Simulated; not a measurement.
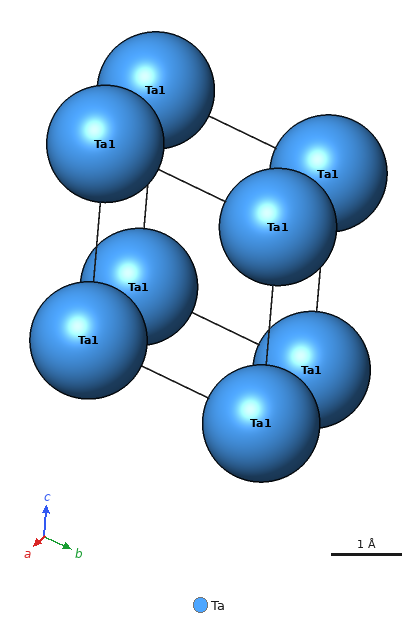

**Figure 1.** The structure of the first run (spheres-only view of the cell of the calculation, seen slightly off an axis; atoms are numbered from 1 in the order of the input).

## Two runs on Ta

System: Ta (Im-3m, 1 atom in the cell).
Method of the first run: Kohn-Sham DFT of a periodic cell, revPBE with D3(BJ), built-in PAW, no spin polarisation.

The structure derives from an entry of the Crystallography Open Database. Text and figures count atoms from 1; the logs count them from 0 in places.

### Input file, the first run
```yaml
crystal:
  lattice:
    - [-1.65128, 1.65128, 1.65128]
    - [1.65128, -1.65128, 1.65128]
    - [1.65128, 1.65128, -1.65128]
  atoms:
    - { symbol: Ta, position: [0.0, 0.0, 0.0] }
hamiltonian:
  xc: revpbe
  pseudopotentials: { kind: paw }
  dispersion: d3bj
kpoints:
  mp_grid: { grid: [11, 11, 11] }
scf:
  occupations: { method: fermi_dirac, width: 0.05 }
output:
  forces: true
  stress: true
  write_density: true
  write_potential: true
  elf: true
  volumetric_format: npy
relax:
  f_tol: 0.01
  max_steps: 40
  cell: { stress_tol: 0.05 }
```

Launched with:
```bash
dft run input.yaml --threads 2 --pin off --max-ram 5632MiB --backend cpu --events-out ev --progress --plain --runs-dir out
```

Hardware: 2 threads of Intel Xeon (Sapphire Rapids), 16 GiB of memory available, shared host.

### Output, shortened to warnings, some set-up lines, iterations and results (the first run)
```
Basis set: ecut = 420 eV, 369 PW (Γ), exchange–correlation on 40×40×40 points (8 copies of the dense FFT grid, shifted against one another)
Symmetry: 48 space group operations
k-points: 56 of 1331
Initial density: superposition of atomic densities (neutral atoms: chi_scale 0, normalization atom), corrected by the library's trained network
[...]
SCF iter   1: F=—  HF=-9942.361130 eV  |F-HF|=—  |Δ(HF+E_count)|=         —  Δρ=2.48e-3  dr2=3.36e-4  ethr=1.77e-3  ⟨swp⟩=5.8  Hψ=3537  notcnv=0
SCF iter   2: F=—  HF=-9942.361070 eV  |F-HF|=—  |Δ(HF+E_count)|=   6.04e-5  Δρ=1.22e-3  dr2=8.59e-5  ethr=2.59e-6  ⟨swp⟩=2.4  Hψ=1385  notcnv=0
SCF iter   3: F=—  HF=-9942.361174 eV  |F-HF|=—  |Δ(HF+E_count)|=   1.04e-4  Δρ=1.56e-4  dr2=1.00e-6  ethr=6.60e-7  ⟨swp⟩=2.0  Hψ=912  notcnv=0
SCF iter   4: F=-9942.361174 eV  HF=-9942.361174 eV  |F-HF|=3.03e-8  |Δ(HF+E_count)|=   3.45e-7  Δρ=4.50e-5  dr2=9.21e-8  ethr=7.70e-9  ⟨swp⟩=1.9  Hψ=778  notcnv=0
SCF iter   5: F=-9942.361174 eV  HF=-9942.361174 eV  |F-HF|=1.93e-10  |Δ(HF+E_count)|=   2.51e-8  Δρ=2.36e-6  dr2=3.49e-10  ethr=7.08e-10  ⟨swp⟩=2.0  Hψ=943  notcnv=0
[... 23 lines ...]
SCF iter   2: F=—  HF=-9942.370425 eV  |F-HF|=—  |Δ(HF+E_count)|=   4.35e-6  Δρ=2.36e-5  dr2=1.03e-8  ethr=3.66e-10  ⟨swp⟩=2.3  Hψ=901  notcnv=0
SCF iter   3: F=—  HF=-9942.370425 eV  |F-HF|=—  |Δ(HF+E_count)|=   2.24e-8  Δρ=1.36e-6  dr2=7.96e-11  ethr=7.89e-11  ⟨swp⟩=2.0  Hψ=918  notcnv=0
SCF iter   4: F=-9942.370425 eV  HF=-9942.370425 eV  |F-HF|=5.46e-12  |Δ(HF+E_count)|=  1.11e-10  Δρ=2.02e-7  dr2=5.52e-12  ethr=1.00e-12  ⟨swp⟩=6.4  Hψ=2755  notcnv=0
SCF 5 converged in 4 iterations: F = -9942.370425 eV  dr2 = 5.52e-12
relax step   5: F+E_penalty+E_count = -9942.37042538 eV  Δ(F+E_penalty+E_count) = +1.773e-4 eV  max|allowed force component| = 0.000e0 eV/Å  Δτ_max = 0.0000 Å  P = +0.032 GPa …
basis re-selected at this cell: Δ(F+E_penalty+E_count) = +1.773e-4 eV, ΔP = -0.013 GPa vs the last step (what re-selecting the basis moved, of the pressure what is left beyond the Pulay correction that the steps carried, after the strain that the cell walked since its last selection, with what the …
SCF converged after 4 iterations
Free energy (F): -9942.370425 eV
Harris-Foulkes:  -9942.370425 eV  (|F-HF|=5.46e-12)
Internal energy: -9942.363356 eV  (E = F + TS)
E sigma→0 (E₀):  -9942.366891 eV
Entropy (-TS):   -0.007069 eV (-7.069 meV/atom)
Fermi energy:    19.323037 eV
--- Per-component energies (eV) ---
  E_band       = -94.294627
  E_kinetic    = 367.383620
  E_local      = -530.421692  (includes V_loc(G=0)·N_el)
  E_nonlocal   = 14.646872
  E_hartree    = 185.710038
  E_xc         = -219.174638
  E_vxc        = -204.633372  (∫ρ·V_xc dr)
  E_paw        = -8405.594418  (= ΣΔE_a)
  E_vpaw       = -112.690345  (= ΣTr[D̂ρ^β])
  E_aug_tail   = 0.000153  (compensation charges beyond the density's cutoff)
  E_ewald      = -1353.682040
  E_disp       = -1.211979  (pairwise vdW)
  E_core_change = -0.019271  (= ΣΔE_core)
  E_smearing   = -0.007069  (= −TS)
  E_closure    = 0.000000  (closes the sum)
  Σ components = -9942.370425   (vs F -9942.370425, Δ=0.00e0)
--- Forces (eV/Å), atoms counted from 1 ---
  atom   1  Ta    -0.00000000     0.00000000    -0.00000000
  max |Σ_I F_I| component: 4.01e-32 eV/Å
--- Stress (GPa, compression-positive) ---
        0.031784       0.000000       0.000000
        0.000000       0.031784       0.000000
        0.000000      -0.000000       0.031784
  P = ⅓ Tr σ = 0.0318 GPa (0.318 kbar)
--- Relaxed structure (4 steps of the walk, 3 accepted, 1 SCFs on fresh bases) ---
  F+E_penalty+E_count = -9942.37042538 eV   max|allowed force component| = 0.000e0 eV/Å   (the final SCF, on the basis selected at the relaxed cell)
  cell:  # Å, volume = 17.5015 Å³
    - [-1.6355798884187278, 1.6355798884187278, 1.6355798884187278]
    - [1.6355798884187278, -1.6355798884187278, 1.6355798884187278]
    - [1.6355798884187278, 1.6355798884187278, -1.6355798884187278]
  atoms:
    - { symbol: Ta, position: [0.0, 0.0, 0.0] }
```

The second run used a changed input.

### The two runs side by side

| quantity | the first run | the second run |
| --- | --- | --- |
| outcome | converged | converged |
| free energy per atom (eV) | −9942.3704 | −9941.6130 |
| energy per atom, smearing taken to zero (eV) | −9942.3669 | −9941.6085 |
| gap on the mesh (eV) | 0.00 | 0.00 |
| pressure (GPa) | 0.03 | −0.04 |
| volume per atom (Å³) | 17.50 | 18.13 |
| largest force (eV/Å) | 0.000 | 0.000 |
| SCF iterations | 23 | 19 |
| irreducible k-points | 56 | 56 |
| wall time (shared host) | 1.9 s | 1.8 s |

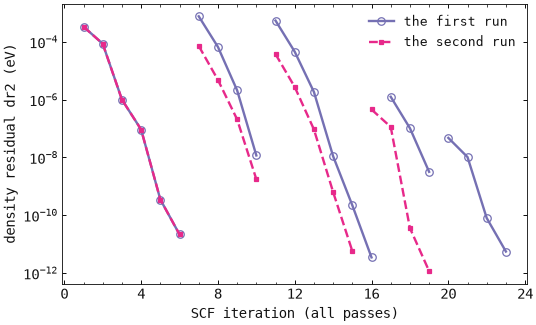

**Figure 2.** Convergence of the two runs: density residual dr2 against the SCF iteration. A break in a curve parts two SCF passes. The first run takes 23 iterations in all, and the second run takes 19.

What was changed in the input?

The change (lines with − go, lines with + come):
```diff
-  dispersion: d3bj
+  dispersion: d4
```

The total energies belong to different models, so their difference says nothing on which is more stable or more accurate. The volume per atom goes from 17.50 to 18.13 Å³. The SCF takes 19 iterations over all geometry steps against 23.

### Output, shortened to warnings, some set-up lines, iterations and results (the second run)
```
Basis set: ecut = 420 eV, 369 PW (Γ), exchange–correlation on 40×40×40 points (8 copies of the dense FFT grid, shifted against one another)
Symmetry: 48 space group operations
k-points: 56 of 1331
Initial density: superposition of atomic densities (neutral atoms: chi_scale 0, normalization atom), corrected by the library's trained network
[...]
SCF iter   1: F=—  HF=-9941.612516 eV  |F-HF|=—  |Δ(HF+E_count)|=         —  Δρ=2.48e-3  dr2=3.36e-4  ethr=1.77e-3  ⟨swp⟩=5.8  Hψ=3537  notcnv=0
SCF iter   2: F=—  HF=-9941.612456 eV  |F-HF|=—  |Δ(HF+E_count)|=   6.04e-5  Δρ=1.22e-3  dr2=8.59e-5  ethr=2.59e-6  ⟨swp⟩=2.4  Hψ=1385  notcnv=0
SCF iter   3: F=—  HF=-9941.612560 eV  |F-HF|=—  |Δ(HF+E_count)|=   1.04e-4  Δρ=1.56e-4  dr2=1.00e-6  ethr=6.60e-7  ⟨swp⟩=2.0  Hψ=912  notcnv=0
SCF iter   4: F=-9941.612560 eV  HF=-9941.612560 eV  |F-HF|=3.03e-8  |Δ(HF+E_count)|=   3.45e-7  Δρ=4.50e-5  dr2=9.21e-8  ethr=7.70e-9  ⟨swp⟩=1.9  Hψ=778  notcnv=0
SCF iter   5: F=-9941.612560 eV  HF=-9941.612560 eV  |F-HF|=1.93e-10  |Δ(HF+E_count)|=   2.51e-8  Δρ=2.36e-6  dr2=3.49e-10  ethr=7.08e-10  ⟨swp⟩=2.0  Hψ=943  notcnv=0
[... 17 lines ...]
SCF iter   2: F=—  HF=-9941.613023 eV  |F-HF|=—  |Δ(HF+E_count)|=   3.87e-5  Δρ=1.75e-4  dr2=1.14e-7  ethr=3.51e-9  ⟨swp⟩=1.0  Hψ=616  notcnv=0
SCF iter   3: F=—  HF=-9941.613035 eV  |F-HF|=—  |Δ(HF+E_count)|=   1.17e-5  Δρ=5.50e-7  dr2=3.58e-11  ethr=8.78e-10  ⟨swp⟩=1.0  Hψ=616  notcnv=0
SCF iter   4: F=-9941.613035 eV  HF=-9941.613035 eV  |F-HF|=5.46e-12  |Δ(HF+E_count)|=  9.46e-11  Δρ=8.78e-8  dr2=1.16e-12  ethr=1.00e-12  ⟨swp⟩=6.8  Hψ=2878  notcnv=0
SCF 4 converged in 4 iterations: F = -9941.613035 eV  dr2 = 1.16e-12
relax step   4: F+E_penalty+E_count = -9941.61303485 eV  Δ(F+E_penalty+E_count) = -4.101e-5 eV  max|allowed force component| = 0.000e0 eV/Å  Δτ_max = 0.0000 Å  P = -0.036 GPa …
basis re-selected at this cell: Δ(F+E_penalty+E_count) = -4.101e-5 eV, ΔP = +0.003 GPa vs the last step (what re-selecting the basis moved, of the pressure what is left beyond the Pulay correction that the steps carried, after the strain that the cell walked since its last selection, with what the …
SCF converged after 4 iterations
Free energy (F): -9941.613035 eV
Harris-Foulkes:  -9941.613035 eV  (|F-HF|=5.46e-12)
Internal energy: -9941.603969 eV  (E = F + TS)
E sigma→0 (E₀):  -9941.608502 eV
Entropy (-TS):   -0.009066 eV (-9.066 meV/atom)
Fermi energy:    18.558938 eV
--- Per-component energies (eV) ---
  E_band       = -104.480826
  E_kinetic    = 366.020462
  E_local      = -550.765655  (includes V_loc(G=0)·N_el)
  E_nonlocal   = 14.226331
  E_hartree    = 191.213569
  E_xc         = -218.703994
  E_vxc        = -203.993770  (∫ρ·V_xc dr)
  E_paw        = -8405.359950  (= ΣΔE_a)
  E_vpaw       = -112.395487  (= ΣTr[D̂ρ^β])
  E_aug_tail   = 0.000127  (compensation charges beyond the density's cutoff)
  E_ewald      = -1337.790403
  E_disp       = -0.425184  (pairwise vdW)
  E_core_change = -0.019271  (= ΣΔE_core)
  E_smearing   = -0.009066  (= −TS)
  E_closure    = -0.000000  (closes the sum)
  Σ components = -9941.613035   (vs F -9941.613035, Δ=0.00e0)
--- Forces (eV/Å), atoms counted from 1 ---
  atom   1  Ta    -0.00000000    -0.00000000     0.00000000
  max |Σ_I F_I| component: 1.64e-32 eV/Å
--- Stress (GPa, compression-positive) ---
       -0.036083      -0.000000       0.000000
       -0.000000      -0.036083       0.000000
        0.000000       0.000000      -0.036083
  P = ⅓ Tr σ = -0.0361 GPa (-0.361 kbar)
--- Relaxed structure (3 steps of the walk, 2 accepted, 1 SCFs on fresh bases) ---
  F+E_penalty+E_count = -9941.61303485 eV   max|allowed force component| = 0.000e0 eV/Å   (the final SCF, on the basis selected at the relaxed cell)
  cell:  # Å, volume = 18.1326 Å³
    - [-1.6550089731178868, 1.6550089731178868, 1.6550089731178868]
    - [1.6550089731178868, -1.6550089731178868, 1.6550089731178868]
    - [1.6550089731178868, 1.6550089731178868, -1.6550089731178868]
  atoms:
    - { symbol: Ta, position: [0.0, 0.0, 0.0] }
```

For both runs: Points of doubt noted for this run: forces on files of another functional. Spin–orbit coupling is left out, which matters for Ta.
